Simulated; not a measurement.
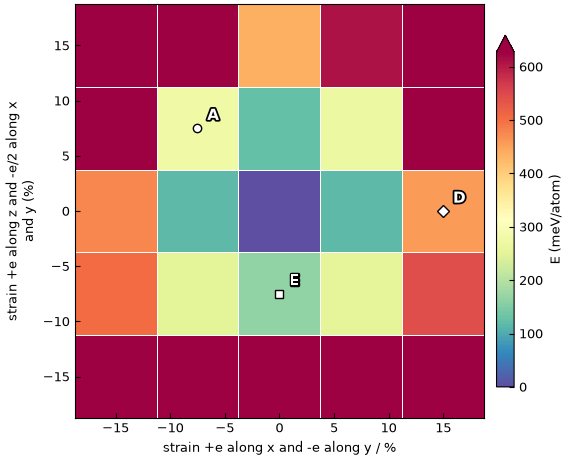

TaN (P6_3mc, No. 186; 4 atoms in the cell). The energy is mapped over two homogeneous strains (x along [1 0 0], y along [1 2 0], z along [0 0 1] of the conventional cell). The first coordinate is: strain +e along x and -e along y; the second: strain +e along z and -e/2 along x and y. Nothing is relaxed (fractional coordinates fixed). The scan uses a 5 × 5 grid. Points are written as (first, second). All energies are given in meV/atom relative to the lowest grid point. One point of the grid has a gap on the k-mesh. These are results of an electronic-structure code, DFT PBE, scalar-relativistic, plane waves, PAW, not measurements. Settings: cutoff 520 eV, k-mesh 15×15×8 in the order of the run's cell vectors, gaussian smearing 0.15 eV, no spin polarisation.

Drawn: one coloured cell a grid point, one colour for all values above the top of the scale, lettered points.

Q: Which space group has the cell at each letter?

A: A: Cmc2_1; D: Cmc2_1; E: P6_3mc.

Q: Rank the lettered points by energy, lowest first.

A: E (165 meV/atom), A (274 meV/atom), D (458 meV/atom).

PAW datasets: the set soft_1.

Cost: the run behind this (4 atoms in its input) needed 16 min of wall time on 2 threads of Arm Neoverse N1. The command was `dft run input.yaml --threads 2 --pin off --max-ram 4096MiB --backend cpu --events-out ev --progress --plain --runs-dir out`. The host was shared, and the program was a development build.
